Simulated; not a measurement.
# MnFeAs (P4/nmm): from the first guess to the electronic structure, part 2 of 2

Aim: bring MnFeAs (P4/nmm) to zero pressure, then compute its bands, density of states and charges.

DFT PBE, scalar-relativistic, plane waves, PAW. Spin polarisation is switched off on purpose; where the compound carries moments, volume, stiffness and gap are then not the real material's.

**5. A single point with the electronic structure**

File input.yaml:

```yaml
crystal:
  lattice:
    - [3.5845294843, 0.0, 0.0]
    - [0.0, 3.5845294843, 0.0]
    - [0.0, 0.0, 5.7311990847]
  atoms:
    - { symbol: Mn, position: [0.0, 0.5, 0.3235983607] }
    - { symbol: Mn, position: [0.5, 0.0, 0.6764016393] }
    - { symbol: Fe, position: [0.0, 0.0, 0.0] }
    - { symbol: Fe, position: [0.5, 0.5, 0.0] }
    - { symbol: As, position: [0.0, 0.5, 0.7279000632] }
    - { symbol: As, position: [0.5, 0.0, 0.2720999368] }
basis:
  ecutwfc: 420
  ecutrho_ratio: 4
kpoints:
  mp_grid: { grid: [12, 12, 8] }
  band_path:
    path:
      - [[0.0, 0.0, 0.0], [0.0, 0.5, 0.0], [0.5, 0.5, 0.0], [0.0, 0.0, 0.0], [0.0, 0.0, 0.5], [0.0, 0.5, 0.5], [0.5, 0.5, 0.5], [0.0, 0.0, 0.5]]
      - [[0.0, 0.5, 0.0], [0.0, 0.5, 0.5]]
      - [[0.5, 0.5, 0.0], [0.5, 0.5, 0.5]]
    npoints: 14
hamiltonian:
  xc: pbe
scf:
  occupations: { method: gaussian, width: 0.05 }
  n_extra_bands: 27
output:
  forces: true
  stress: true
  eigenvalues: true
  populations: true
  dos: { projected: true, de: 0.02, nscf_kmesh: { grid: [18, 18, 12] } }
  bader: true
```

On the command line:

```
> dft run input.yaml --threads 1 --pin off --max-ram 2560MiB --backend cpu --events-out ev --progress --plain --runs-dir out
```

The program printed:

```text
Warning: RAYON_NUM_THREADS=1 ignored (pool sized by the plan → 1); use --threads N
scf.n_extra_bands = 27 over 46 filled bands (N_el = 92.0): the run solves 73 bands
Engine: dft, aarch64-unknown-linux-gnu
Pseudopotentials: kind: paw
Pseudopotential: Mn, paw, valence charge 15, recommended cutoff 420 eV (normal), Mn.paw
Pseudopotential: Fe, paw, valence charge 16, recommended cutoff 420 eV (normal), Fe.paw
Pseudopotential: As, paw, valence charge 15, recommended cutoff 420 eV (normal), As.paw
Functional definition: PBE
  parameter kappa = 0.804
  parameter beta = 0.06672455060314922
  exchange = pbe_x(kappa = kappa, mu = beta*pi^2/3)
  correlation = pbe_c(beta = beta)
Crystal: 6 atoms, lattice volume = 73.639 Å³
Basis set: ecut = 420 eV, 1455 PW (Γ), exchange–correlation on 48×48×80 points (8 copies of the dense FFT grid, shifted against one another)
Bands: 73, of which v1, the nominal top of the filled ones, is band 46 counted from 1 (45 counted from 0)
Symmetry: 16 space group operations
Space group: P4/nmm (ITA 129), of the structure as read, at distance tolerance 4.2e-5 Å
k-points: 140 of 1152
Non-local potential: Mn, projectors of the file, l = 0: 3, l = 1: 2, l = 2: 3, l = 3: 1
Non-local potential: Fe, projectors of the file, l = 0: 3, l = 1: 2, l = 2: 3, l = 3: 1
Non-local potential: As, projectors of the file, l = 0: 2, l = 1: 2, l = 2: 3, l = 3: 1
PAW form: soft (Blöchl's): semilocal exchange-correlation on the pseudo side does not see the compensation charge
PAW one-centre angular grid: Mn, 590 points (default); XC on 64 Gauss nodes
PAW one-centre angular grid: Fe, 590 points (default); XC on 64 Gauss nodes
PAW one-centre angular grid: As, 590 points (default); XC on 64 Gauss nodes
Initial density: superposition of atomic densities (neutral atoms: chi_scale 0, normalization atom), corrected by the library's trained network
Initial wavefunctions: pseudopotential atomic-orbital guess
Functional: x = pbe(κ = 0.804, μ = 0.2195149727645171), c = pbe(β = 0.06672455060314922)
SCF iter   1: F=—  HF=-26470.821324 eV  |F-HF|=—  |Δ(HF+E_count)|=         —  Δρ=8.05e-3  dr2=2.52e-2  ethr=1.77e-3  ⟨swp⟩=5.6  Hψ=39275  notcnv=0  defer=639
preconditioner: auto → Kerker (q_TF=auto, 2.831 Å⁻¹)  [metal: Δε(μ)=0.004 eV  Ē_g=12.544 eV  σ=0.050 eV  W_gap=0.04  n_scr=36 (ndim 8)  ℏωp=27.4 eV  f_vac=0.000  D(μ)=6.15/eV (n_scr^D=66)]
SCF iter   2: F=—  HF=-26470.819449 eV  |F-HF|=—  |Δ(HF+E_count)|=   1.87e-3  Δρ=3.18e-3  dr2=3.34e-3  ethr=2.74e-5  ⟨swp⟩=1.4  Hψ=12241  notcnv=0  defer=1253
SCF iter   3: F=—  HF=-26470.819681 eV  |F-HF|=—  |Δ(HF+E_count)|=   2.32e-4  Δρ=1.09e-3  dr2=4.75e-4  ethr=3.63e-6  ⟨swp⟩=1.3  Hψ=7828  notcnv=0  defer=1253
SCF iter   4: F=—  HF=-26470.819745 eV  |F-HF|=—  |Δ(HF+E_count)|=   6.35e-5  Δρ=2.46e-4  dr2=3.19e-5  ethr=5.16e-7  ⟨swp⟩=2.2  Hψ=11127  notcnv=0  defer=1253
SCF iter   5: F=—  HF=-26470.819771 eV  |F-HF|=—  |Δ(HF+E_count)|=   2.62e-5  Δρ=9.01e-5  dr2=5.65e-6  ethr=3.47e-8  ⟨swp⟩=2.1  Hψ=12224  notcnv=0  defer=1253
SCF iter   6: F=—  HF=-26470.819770 eV  |F-HF|=—  |Δ(HF+E_count)|=   8.02e-7  Δρ=4.20e-5  dr2=1.82e-6  ethr=6.14e-9  ⟨swp⟩=2.3  Hψ=11206  notcnv=0  defer=1253
SCF iter   7: F=—  HF=-26470.819770 eV  |F-HF|=—  |Δ(HF+E_count)|=   1.19e-8  Δρ=1.12e-5  dr2=1.07e-7  ethr=1.98e-9  ⟨swp⟩=2.0  Hψ=9017  notcnv=0  defer=1253
SCF iter   8: F=-26470.819770 eV  HF=-26470.819770 eV  |F-HF|=1.31e-8  |Δ(HF+E_count)|=   2.90e-8  Δρ=5.57e-6  dr2=2.21e-8  ethr=1.09e-10  ⟨swp⟩=10.8  Hψ=51727  notcnv=0
SCF 1 converged in 8 iterations: F = -26470.819770 eV  dr2 = 2.21e-8
NSCF: frozen V_eff on 129 k-points
NSCF: frozen V_eff on 385 k-points
SCF converged after 8 iterations
Free energy (F): -26470.819770 eV
Harris-Foulkes:  -26470.819770 eV  (|F-HF|=1.31e-8)
Internal energy: -26470.811993 eV  (E = F + TS)
E sigma→0 (E₀):  -26470.815881 eV
Entropy (-TS):   -0.007777 eV (-1.296 meV/atom)
Fermi energy:    18.707850 eV
--- Per-component energies (eV) ---
  E_band       = -1027.450567
  E_kinetic    = 1543.940988
  E_local      = -10554.835897  (includes V_loc(G=0)·N_el)
  E_nonlocal   = -423.594683
  E_hartree    = 4954.377074
  E_xc         = -628.923114
  E_vxc        = -763.678748  (∫ρ·V_xc dr)
  E_paw        = -9006.202988  (= ΣΔE_a)
  E_vpaw       = -738.034350  (= ΣTr[D̂ρ^β])
  E_aug_tail   = 0.001580  (compensation charges beyond the density's cutoff)
  E_ewald      = -12355.574953
  E_smearing   = -0.007777  (= −TS)
  E_closure    = 0.000000  (closes the sum)
  Σ components = -26470.819770   (vs F -26470.819770, Δ=0.00e0)
--- Forces (eV/Å), atoms counted from 1 ---
  atom   1  Mn     0.00000000     0.00000000    -0.00030751
  atom   2  Mn     0.00000000     0.00000000     0.00030751
  atom   3  Fe     0.00000000     0.00000000     0.00000000
  atom   4  Fe     0.00000000     0.00000000    -0.00000000
  atom   5  As     0.00000000     0.00000000     0.00283089
  atom   6  As     0.00000000     0.00000000    -0.00283089
  max |Σ_I F_I| component: 0.00e0 eV/Å
--- Stress (GPa, compression-positive) ---
       -0.001699       0.000000       0.000000
        0.000000      -0.001699       0.000000
        0.000000       0.000000       0.015230
  P = ⅓ Tr σ = 0.0039 GPa (0.039 kbar)
--- Band table (eV; the first three rows and the last of 140) ---
  k-point 0: bands = ["-68.2753", "-68.2258", "-60.4471", "-60.4440", "-34.4600", "-34.4170", "-34.4170", "-34.4084", "-34.2156", "-34.2156", "-29.2474", "-29.2474", "-29.2453", "-29.2350", "-29.2350", "-29.2248", "-17.4575", "-17.4563", "-17.4546", "-17.4541", "-17.4282", "-17.4282", "-17.4262", "-17.4262", "-17.4245", "-17.4235", "4.5077", "6.4208", "11.5347", "14.1325", "14.3072", "14.3072", "15.3459", "15.4942", "15.8976", "15.8976", "16.1240", "16.2716", "17.0208", "17.0208", "17.1311", "17.7796", "17.9895", "18.4037", "18.4859", "18.4859", "18.8730", "18.9018", "19.0457", "19.0457", "19.6974", "21.2521", "21.2521", "21.2796", "21.8394", "24.1767", "26.0202", "26.3138", "26.3138", "26.5950", "29.3656", "29.6393", "29.6989", "31.4442", "31.4442", "31.9758", "32.5238", "32.5238", "33.8183", "34.1240", "34.6406", "34.6406", "37.7938"]
  k-point 1: bands = ["-68.2753", "-68.2259", "-60.4471", "-60.4440", "-34.4600", "-34.4170", "-34.4170", "-34.4084", "-34.2156", "-34.2156", "-29.2474", "-29.2474", "-29.2450", "-29.2349", "-29.2349", "-29.2252", "-17.4574", "-17.4562", "-17.4546", "-17.4542", "-17.4284", "-17.4284", "-17.4261", "-17.4261", "-17.4244", "-17.4234", "4.5652", "6.3251", "11.6027", "13.9885", "14.3165", "14.3165", "15.3943", "15.4994", "15.9111", "15.9111", "16.1167", "16.4603", "16.9919", "16.9919", "17.0259", "17.7094", "18.0550", "18.3048", "18.3048", "18.3658", "18.8941", "18.9302", "19.2582", "19.2582", "19.6974", "21.1895", "21.2495", "21.2495", "22.1236", "24.1174", "25.9841", "26.3351", "26.3351", "26.6083", "28.1420", "29.8542", "30.5000", "31.4087", "31.4087", "32.0779", "32.0779", "32.1972", "33.7392", "34.2190", "35.4196", "35.4196", "37.8342"]
  k-point 2: bands = ["-68.2753", "-68.2258", "-60.4471", "-60.4440", "-34.4599", "-34.4170", "-34.4170", "-34.4084", "-34.2156", "-34.2156", "-29.2476", "-29.2476", "-29.2440", "-29.2347", "-29.2347", "-29.2263", "-17.4571", "-17.4561", "-17.4547", "-17.4545", "-17.4287", "-17.4287", "-17.4258", "-17.4258", "-17.4243", "-17.4233", "4.7338", "6.0674", "11.8040", "13.5991", "14.3399", "14.3399", "15.5122", "15.5359", "15.9378", "15.9378", "16.3276", "16.7202", "16.7629", "16.9529", "16.9529", "17.6010", "17.9912", "17.9912", "18.1515", "18.2665", "18.8967", "19.0317", "19.6621", "19.6621", "19.6974", "21.0616", "21.1924", "21.1924", "22.7595", "23.9535", "25.9086", "26.4432", "26.4432", "26.6331", "26.9763", "30.2042", "30.2628", "30.5597", "30.5597", "32.4030", "32.4030", "33.4291", "33.6233", "34.3735", "36.4305", "36.4305", "37.4875"]
  k-point 139: bands = ["-68.2502", "-68.2502", "-60.4449", "-60.4449", "-34.4456", "-34.4456", "-34.4339", "-34.4339", "-34.1955", "-34.1955", "-29.2556", "-29.2556", "-29.2405", "-29.2405", "-29.2335", "-29.2335", "-17.4572", "-17.4572", "-17.4477", "-17.4477", "-17.4292", "-17.4292", "-17.4281", "-17.4281", "-17.4203", "-17.4203", "6.9090", "6.9090", "12.4120", "12.4120", "13.3270", "13.3270", "14.1731", "14.1731", "15.7817", "15.7817", "16.3024", "16.3024", "16.7244", "16.7244", "17.7654", "17.7654", "17.8053", "17.8053", "18.2682", "18.2682", "18.9160", "18.9160", "19.1088", "19.1088", "19.3822", "19.3822", "20.0020", "20.0020", "24.8018", "24.8018", "25.5409", "25.5409", "26.3417", "26.3417", "26.9086", "26.9086", "34.2609", "34.2609", "34.4952", "34.4952", "35.8418", "35.8418", "36.6643", "36.6643", "38.6147", "38.6147", "38.7824"]
--- Löwdin populations: 6 sites ---
  site symbol       q [e]
     0     Mn     14.6584
     1     Mn     14.6584
     2     Fe     15.7237
     3     Fe     15.7237
     4     As     15.2190
     5     As     15.2190
  spilling = 0.008670 (of n_electrons = 92.000000)
--- Bader charges: 6 sites ---
  site symbol  charge [e]  shift [e]
     0     Mn      0.4908     0.0016
     1     Mn      0.4908     0.0016
     2     Fe      0.0824     0.0023
     3     Fe      0.0824     0.0023
     4     As     -0.5732     0.0039
     5     As     -0.5731     0.0039
  estimated error of the sums over rays = 6.5e-4 e
```

Wall time 6.5 min (1 thread of Arm Neoverse N1, shared host); peak memory 1.3 GiB.

In short: volume 12.273 Å³/atom, pressure 0.00 GPa, metallic.

Levels next to the Fermi level at the named points, in eV from the Fermi level:

| point | filled | empty |
| --- | --- | --- |
| Γ | -0.30 -0.22 -0.22 | 0.17 0.19 0.34 |
| X | -0.81 -0.52 -0.52 | 0.05 0.05 0.80 |
| M | -0.93 -0.69 -0.69 | 0.19 0.19 0.73 |
| Z | -1.16 -0.61 -0.46 | 0.19 0.45 0.99 |
| R | -1.08 -0.30 -0.30 | 0.28 0.28 0.31 |
| A | -0.90 -0.44 -0.44 | 0.21 0.21 0.40 |

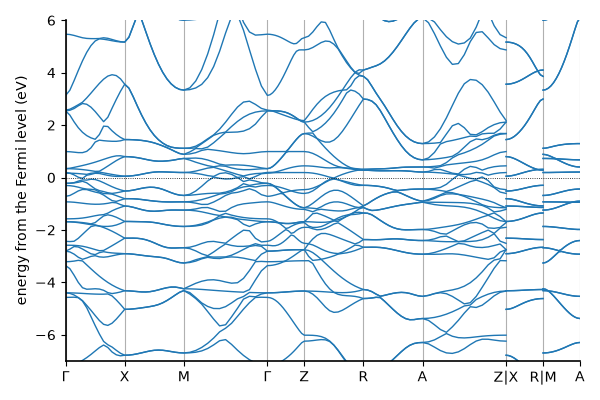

Bands along the path. Levels are joined in order of energy over 14 intervals a leg, so crossings can look like kinks. Deeper bands lie below the window.

Counts of states by energy window, in eV from the Fermi level:

| from | to | total | Mn 3d | Fe 3d | As 4p |
| --- | --- | --- | --- | --- | --- |
| -7 | -6 | 3.06 | 0.26 | 0.39 | 1.73 |
| -6 | -5 | 1.87 | 0.24 | 0.33 | 1.02 |
| -5 | -4 | 5.84 | 1.19 | 1.53 | 2.81 |
| -4 | -3 | 1.27 | 0.32 | 0.47 | 0.41 |
| -3 | -2 | 7.31 | 2.01 | 4.14 | 0.54 |
| -2 | -1 | 7.53 | 3.52 | 3.50 | 0.21 |
| -1 | 0 | 8.47 | 4.38 | 3.64 | 0.16 |
| 0 | 1 | 8.40 | 4.82 | 2.99 | 0.27 |
| 1 | 2 | 4.33 | 1.49 | 1.44 | 0.98 |
| 2 | 3 | 2.43 | 0.68 | 0.50 | 0.94 |
| 3 | 4 | 1.27 | 0.29 | 0.19 | 0.54 |
| 4 | 5 | 1.51 | 0.09 | 0.13 | 0.22 |
| 5 | 6 | 1.87 | 0.08 | 0.11 | 0.28 |

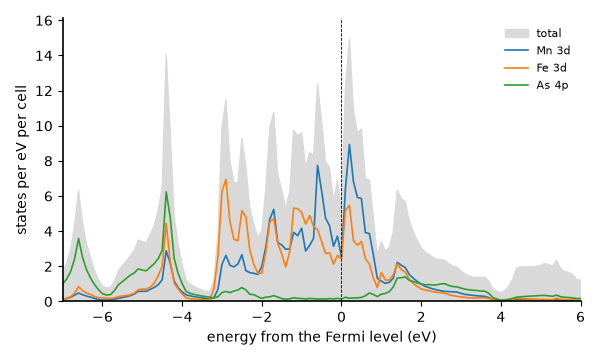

Total and projected density of states, in bins of 0.1 eV; the range shown is -7 to 6 eV.

The projection uses the shells of the potentials' files: it has no valence p orbitals on Mn, Fe, so such weight is missing from the shares.

**6. Outcome**

The summary covers parts 1 to 2. Changes of volume or cell count from the first structure of part 1.

| quantity | value |
| --- | --- |
| space group | P4/nmm (No. 129) |
| conventional cell | a = 3.585 Å, b = 3.585 Å, c = 5.731 Å, α = 90.00°, β = 90.00°, γ = 90.00° |
| volume | 12.273 Å³/atom |
| pressure | 0.00 GPa |
| gap | none (metal) |
| states at the Fermi level | about 9.2 (mean within 0.5 eV; 3.3 at the level itself) per eV per cell |
| Bader charges | Mn +0.49; Fe +0.08; As -0.57 e |

**Reading.** Over the 2 runs shown the cell moved from 14.00 to 12.27 Å³/atom, a change of -12.3 %, where the pressure is zero within 0.01 GPa. There is no gap at this level of theory; the largest share of the states at the Fermi level is Mn 3d (56 % of the projected weight, then Fe 3d with 40 %). Mn gives up the most charge, +0.49 e by Bader's partition. Spin polarisation wasn't allowed in this run.
